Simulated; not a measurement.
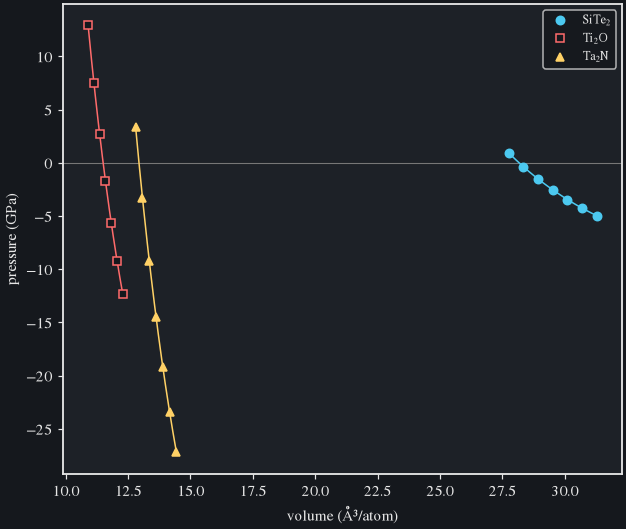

Caption: Pressure against volume, with one curve for each compound, for SiTe₂, Ta₂N and Ti₂O (all in space group P-3m1 (No. 164)).

Settings that differ: SiTe2: k mesh 8×8×4; Ti2O: k mesh 10×10×6; Ta2N: k mesh 10×10×6.

The fitted equilibrium volumes, smallest first, are Ti₂O 11.502, Ta₂N 12.938, SiTe₂ 28.165 Å³/atom. The fitted bulk moduli, smallest first, are SiTe₂ 60.5, Ti₂O 214.5, Ta₂N 314.2 GPa. For SiTe₂, the pressure falls from 0.95 GPa at volume 27.75 Å³/atom to −4.97 GPa at 31.29 Å³/atom, and changes sign near 28.18 Å³/atom. For Ti₂O, the pressure falls from 12.92 GPa at volume 10.90 Å³/atom to −12.37 GPa at 12.29 Å³/atom, and changes sign near 11.51 Å³/atom. For Ta₂N, the pressure falls from 3.33 GPa at volume 12.80 Å³/atom to −27.21 GPa at 14.44 Å³/atom, and changes sign near 12.94 Å³/atom.

How it was computed, with an electronic-structure code: all-electron LAPW DFT, no spin polarisation; energies at scaled volumes of the given cell, shape and fractions fixed, counted from the fit's minimum, third-order Birch-Murnaghan fit. Level: LDA.

```tsv
setting	value
occupations	Fermi–Dirac
smearing width	0.05 eV
potentials	all electron LAPW, scalar relativistic
```

Limits of the calculation: the atomic fractions, and in a volume scan the shape, are frozen while scaling, which makes layered, chain and framework solids too stiff.

Cost: 3 timed runs behind this (LDA equation of state; inputs of 3 atoms) took 40 s to 3.6 min of wall time each, on 2 threads of AMD EPYC 7R43 (Zen 3) or Arm Neoverse V1. The hosts were shared, so the times are rough. The program was a development build.
